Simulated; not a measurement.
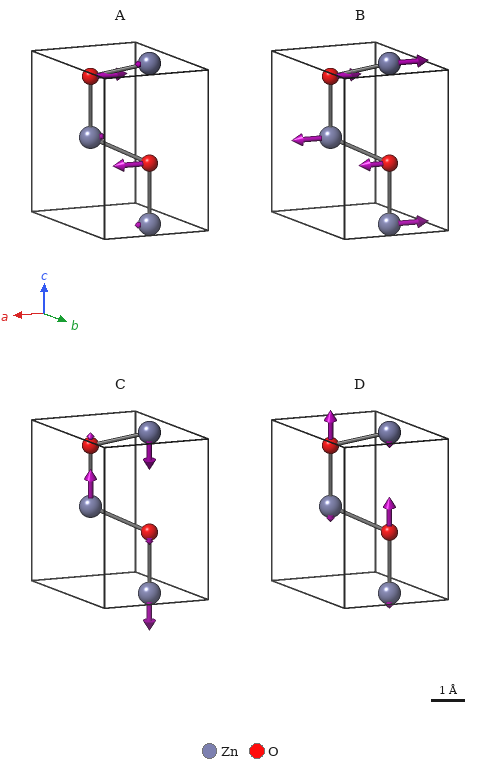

Four optical modes of a crystal of ZnO at the zone centre, in no order (one member of each degenerate set). Displacements are drawn as purple arrows; their common scale and sign are arbitrary. A ball-and-stick model of the cell of the calculation, seen from a free direction.

Theory: DFT PBE, scalar-relativistic, plane waves, PAW. Set-up: plane-wave cutoff 420 eV; k-point mesh 12 × 12 × 6; occupations gaussian; smearing width 0.05 eV; no spin polarisation.

Frequencies are those without the non-analytic (LO–TO) term.

**Rank the modes by frequency, softest first.**

B (91 cm⁻¹), C (245 cm⁻¹), D (343 cm⁻¹), A (394 cm⁻¹). B, E₂: All motion is along a; atoms of one kind move against one another, with no net shift of any sublattice; it mainly bends the O–Zn bonds; the kinetic energy is shared as Zn 86 %, O 14 %. C, B₁: All motion is along c; atoms of one kind move against one another, with no net shift of any sublattice; the kinetic energy is shared as Zn 99 %, O 1 %. D, A₁: The O sublattice moves against the Zn sublattice, along c; it stretches short O–Zn bonds (2.01 Å); the kinetic energy is shared as O 80 %, Zn 20 %. A, E₂: All motion is along a; atoms of one kind move against one another, with no net shift of any sublattice; it stretches short O–Zn bonds (2.00 Å); the kinetic energy is shared as O 86 %, Zn 14 %.

Timing: the PBE phonon run behind this took 66 s (wall time) on 2 threads of Arm Neoverse V1, with a peak memory of 0.56 GiB. Command: `dft run input.yaml --threads 2 --pin off --max-ram 5120MiB --backend cpu --events-out ev --progress --plain --runs-dir out`. The host was shared with other jobs. The program was a development build.
